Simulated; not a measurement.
A series of calculations on Bi

### A change

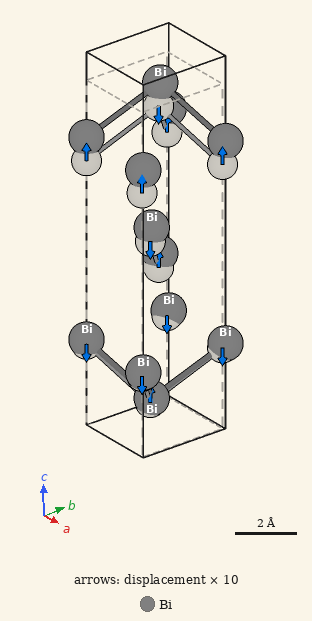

A symmetric starting cell of Bi, drawn pale, and a changed version of it, drawn solid. The blue arrows show how the atoms are displaced (without the part that the change of the cell carries along), magnified 10 times. Besides, the cell is strained by +8.2 % along c and +2.2 % across it (volume +12.9 %). A ball-and-stick model of the conventional cell (3 times the calculation's cell), seen slightly off an axis. Lengths and directions refer to the drawn axes.

These are results of an electronic-structure code, DFT PBE, scalar-relativistic, plane waves, PAW, not measurements. Settings: plane-wave cutoff 420 eV; k-point mesh 12 × 12 × 12; occupations gaussian; smearing width 0.1 eV; no spin polarisation.

How are the atoms displaced, and what does the calculation give?

Atoms are displaced by 0.06 Å relative to the cell. No relaxation follows. The starting cell wasn't computed here and needn't be at equilibrium, so the pressure needn't be due to the change alone. The pressure is −1.6 GPa (not all of it need come from the change, since the unchanged cell can be under pressure at this level too). The principal stresses (compression positive) are −1.3 GPa along c and −1.7 GPa across it. The largest forces, 0.046 eV/Å, act on 2 Bi atoms of the calculation's cell. Some distances before and after: Bi–Bi 3.071 → 3.120 Å. The space group stays R-3m (No. 166).

### A change

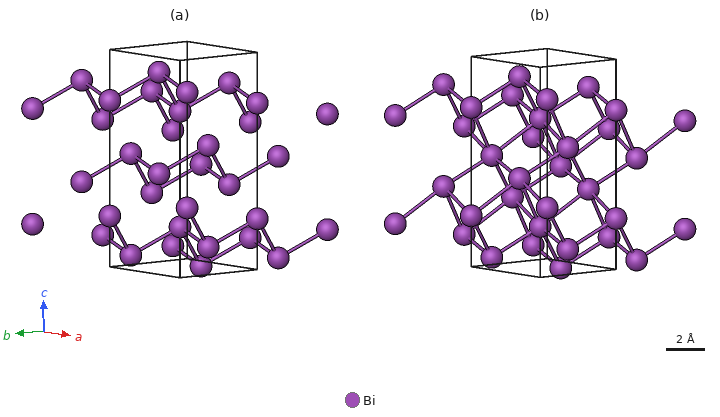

Left: a symmetric starting cell of Bi. Right: the same structure after one change, at the same scale. Style: ball-and-stick. Shown: the conventional cell (3 times the calculation's cell), repeated 2 × 2 × 1 with one cell outlined, from a free direction. Lengths and directions refer to the drawn axes.

All numbers below come from DFT PBE, scalar-relativistic, plane waves, PAW. Settings: plane-wave cutoff 420 eV; k-point mesh 12 × 12 × 12; occupations gaussian; smearing width 0.1 eV; no spin polarisation.

### What was changed?

The cell is strained by −3.3 % along c and −1.8 % across it (volume −6.7 %) and atoms are displaced by 0.10 Å relative to the cell. No relaxation follows. The starting cell wasn't computed here and needn't be at equilibrium, so the pressure needn't be due to the change alone.

### What does the change do?

The pressure is 4.0 GPa (not all of it need come from the change, since the unchanged cell can be under pressure at this level too). The principal stresses (compression positive) are 3.5 GPa along c and 4.2 GPa across it. The largest forces, 0.2 eV/Å, act on 2 Bi atoms of the calculation's cell. The forces point straight back along the displacements (cosine −1.00). Some distances before and after: Bi–Bi 3.529 → 3.318 Å, Bi–Bi 3.071 → 3.108 Å. The space group stays R-3m (No. 166).

### Distortion

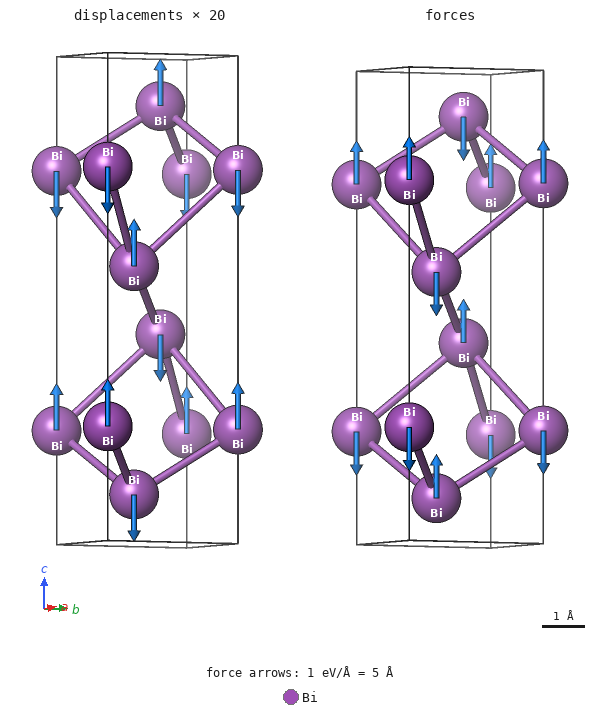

Left: a symmetric starting cell of Bi, with blue arrows for the displacements applied to it (without the part that the change of the cell carries along). Right: the displaced structure with the computed forces. Besides, the cell is strained by −3.0 % along c and +3.0 % across it (volume +3.0 %). Style: ball-and-stick. Shown: the conventional cell (3 times the calculation's cell), from a free direction. Lengths and directions refer to the drawn axes.

Computed with DFT PBE, scalar-relativistic, plane waves, PAW. Set-up: plane-wave cutoff 420 eV; k-point mesh 12 × 12 × 12; occupations gaussian; smearing width 0.1 eV; no spin polarisation.

> How do the forces relate to the distortion?

Atoms are displaced by 0.06 Å relative to the cell. No relaxation follows. The starting cell wasn't computed here and needn't be at equilibrium, so the pressure needn't be due to the change alone. The pressure is −0.7 GPa (not all of it need come from the change, since the unchanged cell can be under pressure at this level too). The principal stresses (compression positive) are 0.1 GPa along c and −1.2 GPa across it. The largest forces, 0.22 eV/Å, act on 2 Bi atoms of the calculation's cell. The forces point straight back along the displacements (cosine −1.00). Some distances before and after: Bi–Bi 3.071 → 3.175 Å, Bi–Bi 3.529 → 3.469 Å. The space group stays R-3m (No. 166).

### Distortion

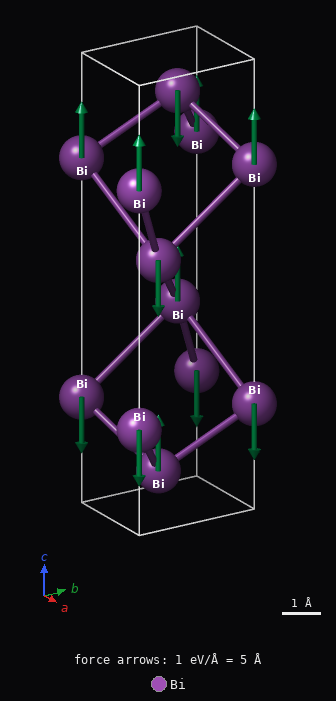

A changed version of a symmetric starting cell of Bi, with the computed forces as green arrows. Besides, all lengths are scaled by +3.7 % (volume +11.4 %). A ball-and-stick model of the conventional cell (3 times the calculation's cell), seen slightly off an axis. Lengths and directions refer to the drawn axes.

These are results of an electronic-structure code, DFT PBEsol, scalar-relativistic, plane waves, PAW, not measurements. Settings: plane-wave cutoff 420 eV; k-point mesh 12 × 12 × 12; occupations gaussian; smearing width 0.1 eV; no spin polarisation.

Describe the distortion and the response.

The atoms keep their fractional coordinates. No relaxation follows. The starting cell wasn't computed here and needn't be at equilibrium, so the pressure needn't be due to the change alone. Some distances before and after: Bi–Bi 3.529 → 3.659 Å, Bi–Bi 3.071 → 3.184 Å. The space group stays R-3m (No. 166). The pressure is −4.5 GPa (not all of it need come from the change, since the unchanged cell can be under pressure at this level too). The principal stresses (compression positive) are −4.0 GPa along c and −4.8 GPa across it. The largest forces, 0.31 eV/Å, act on 2 Bi atoms of the calculation's cell.

Wall time of the runs with 2 atoms in the input: PBEsol single point, 32 s; PBE single point (3 runs), 32 to 45 s each. They ran on one thread (processor not recorded). Launch command: `dft run input.yaml --threads 1 --pin off --max-ram 1331MiB --backend cpu --events-out ev --progress --plain --runs-dir out`. The times give a sense of scale, and aren't a controlled comparison. The program was a development build.
